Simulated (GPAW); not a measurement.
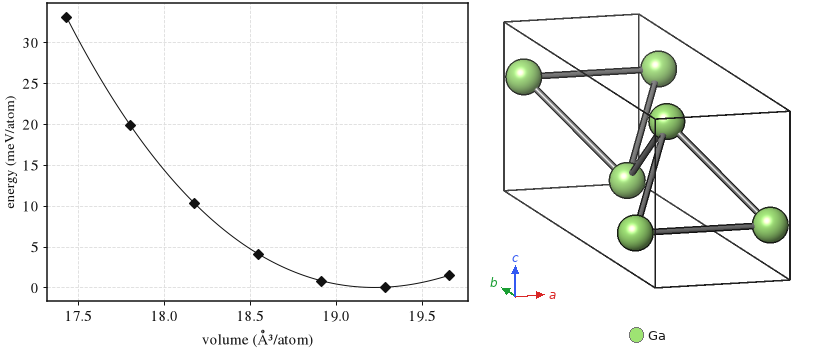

The figure shows the energy against volume for Ga, space group C2/c (No. 15). The conventional cell is drawn beside the plot.

Structure:
```xyz
2
Lattice="1.3830 -4.0265 0.0000 1.3830 4.0265 0.0000 -0.1174 0.0000 3.3299" Properties=species:S:1:pos:R:3 pbc="T T T"
Ga    1.2949    2.9716    2.4974
Ga    1.3536   -2.9716    0.8325
```

How it was computed, with GPAW 26.7.0: PAW DFT in plane waves, on a grid or in atomic orbitals, no spin polarisation; energies at scaled volumes of the given cell, shape and fractions fixed, counted from the fit's minimum, third-order Birch-Murnaghan fit. Level: PBE.

k mesh 10×10×8; occupations Fermi–Dirac; smearing width 0.05 eV; potentials GPAW PAW data sets (gpaw data 1.2.1); wave cutoff 600 eV; program settings basis pw.

This calculation gives: equilibrium volume 19.22 Å³/atom and bulk modulus 51.1 GPa.

Now the level changes from PBE to LDA. The second calculation uses k mesh 8×8×7. What happens?

The equilibrium volume falls from 19.22 to 17.56 Å³/atom (−8.6 %) and the bulk modulus rises from 51.1 to 62.8 GPa (+23 %). As usual, the local density approximation binds more tightly than this gradient-corrected functional.

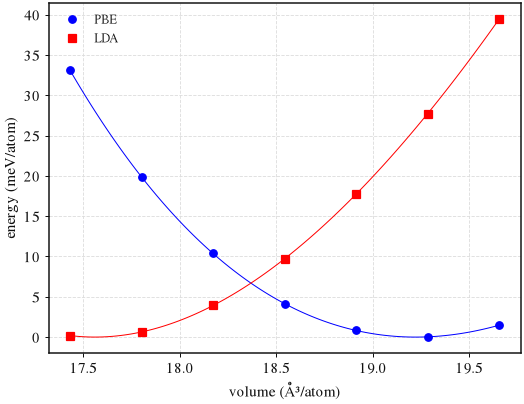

The two results together.

For both, limits of the calculation: the atomic fractions, and in a volume scan the shape, are frozen while scaling, which makes layered, chain and framework solids too stiff.

V0 and the bulk modulus come from third-order Birch–Murnaghan fits.

Wall-clock times with 2 atoms in the input: LDA equation of state, 5.4 min; PBE equation of state, 8.3 min. They ran on one thread of Intel Xeon Platinum 8375C (Ice Lake). The times give a sense of scale, and aren't a controlled comparison. The hosts were shared with other jobs.
